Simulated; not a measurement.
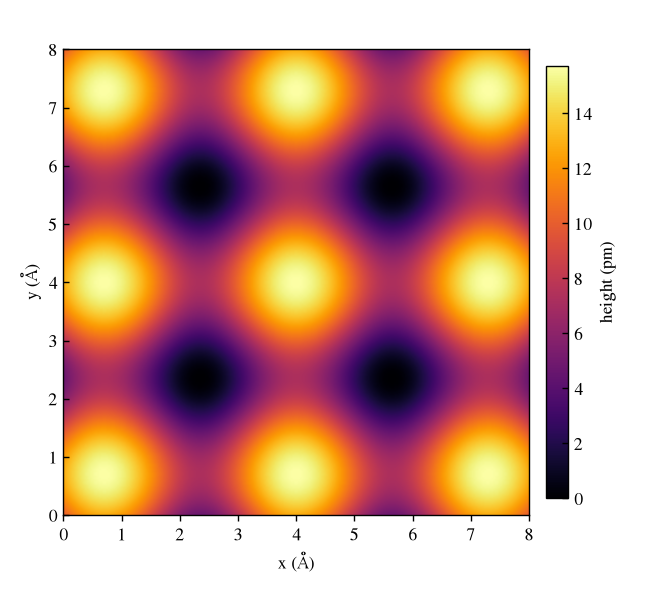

Simulated STM image (constant-current image at a set point of 2.1 × 10⁻⁴ e/Å³, sample bias +1.00 V).

Tersoff–Hamann simulation (s-wave tip); biases are sample biases. Bias windows are sharp sums over the levels of the k mesh.

Read the surface lattice from the image: type, spacings and angle.

The pattern repeats on a square lattice with shortest vectors of 3.3 Å at 90°, a cell of 11.0 Å², with 1 maximum above 60 % of the range in each cell.

The surface:

ZrPt(100) (Pm-3m bulk, 8 atomic planes (those closer than 0.6 Å count as one), 12 Å, Pt-terminated). The brightest spots lie over the top Pt atoms; the darkest points are over the Zr atoms 1.4 Å below the top plane.

Computed with DFT PBE, scalar-relativistic, plane waves, PAW. Cutoff 420 eV, 15 × 15 k-points, Gaussian smearing 0.1 eV, dipole correction. The slab is a cut without reconstruction beyond its cell, at the source's lattice constants, with its lower half held fixed and the rest relaxed. No spin polarisation. Spin–orbit coupling is left out; with Pt it can shift levels and gaps. The run couldn't confirm all of its levels under its output density. The run warns that the functional's potential is rough in the thin density of the vacuum, where the tip is; weak contrasts and barriers may feel it. On this mesh the free atoms still feel up to 0.12 eV/Å.

Timing: of two timed runs behind this (inputs of 8 atoms), the shorter took 2.3 min of wall time and the longer 3.1 min, on one thread of Arm Neoverse V2. Among them: PBE relaxation, 2.3 min. Launch command: `dft run input.yaml --threads 1 --pin off --max-ram 2211MiB --backend cpu --events-out ev --progress --plain --runs-dir out`. The hosts were shared with other jobs. The program was a development build.
